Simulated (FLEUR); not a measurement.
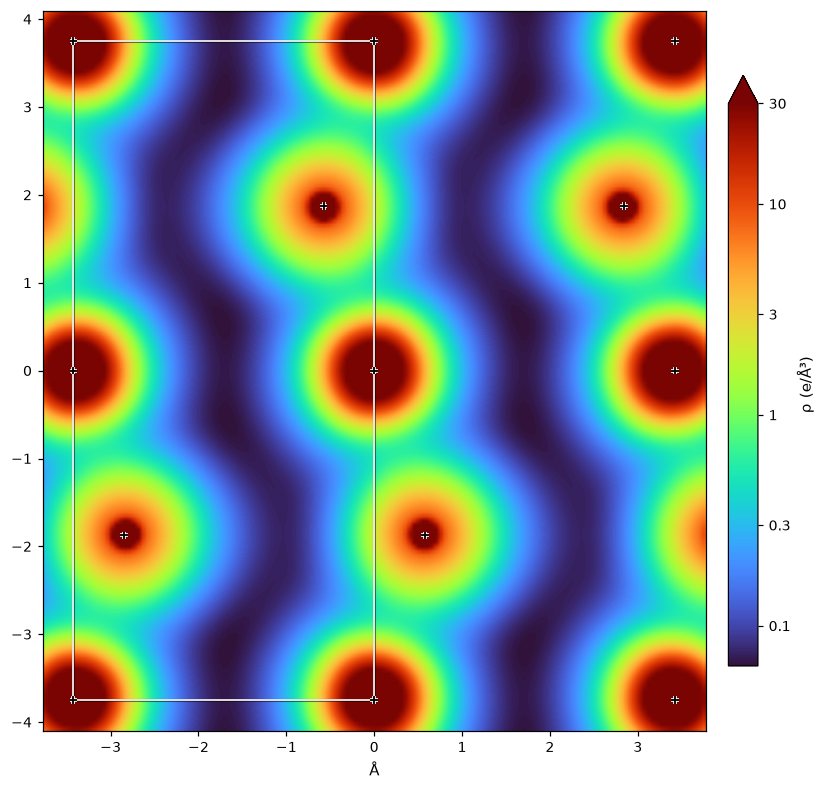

The electron density on a plane through atoms (crosses mark nuclei in the plane).

The calculation used Kohn-Sham DFT of a periodic cell, PBEsol, all-electron (FLEUR MaX-R8.1 (later development tree)).

Candidates:
A. FeO, a = 3.26 Å, b = 3.26 Å, c = 4.24 Å, α = 90.00°, β = 90.00°, γ = 90.00°. Space group I4/mmm; a cell that goes back to a database of computed crystals (as listed there, or changed since), not necessarily the ambient phase; spin-polarised.
B. CuO, a = 4.68 Å, b = 3.42 Å, c = 5.13 Å, α = 90.00°, β = 99.54°, γ = 90.00°. Space group C2/c; not relaxed (largest force 0.4 eV/Å).
C. TiCo3, a = 3.57 Å, b = 3.57 Å, c = 3.57 Å, α = 90.00°, β = 90.00°, γ = 90.00°. Space group Pm-3m; spin-polarised.

**Which candidate gave the map?**

Candidate B: CuO on the (101) plane of the conventional cell, which holds Cu and O. Cu–O (1.96 Å): ρ is about 0.62 e/Å³ halfway.

Cost: 3 timed runs behind this (PBEsol single point; inputs of 2 to 4 atoms) took 4.3 to 13 min of wall time each, on 1 to 4 threads or MPI ranks of Arm Neoverse V1 or Arm Neoverse V2. Launch command of the longest: `inpgen -f crystal.txt -profile fastHighL; fleur_MPI`. The hosts were shared, so the times are rough.
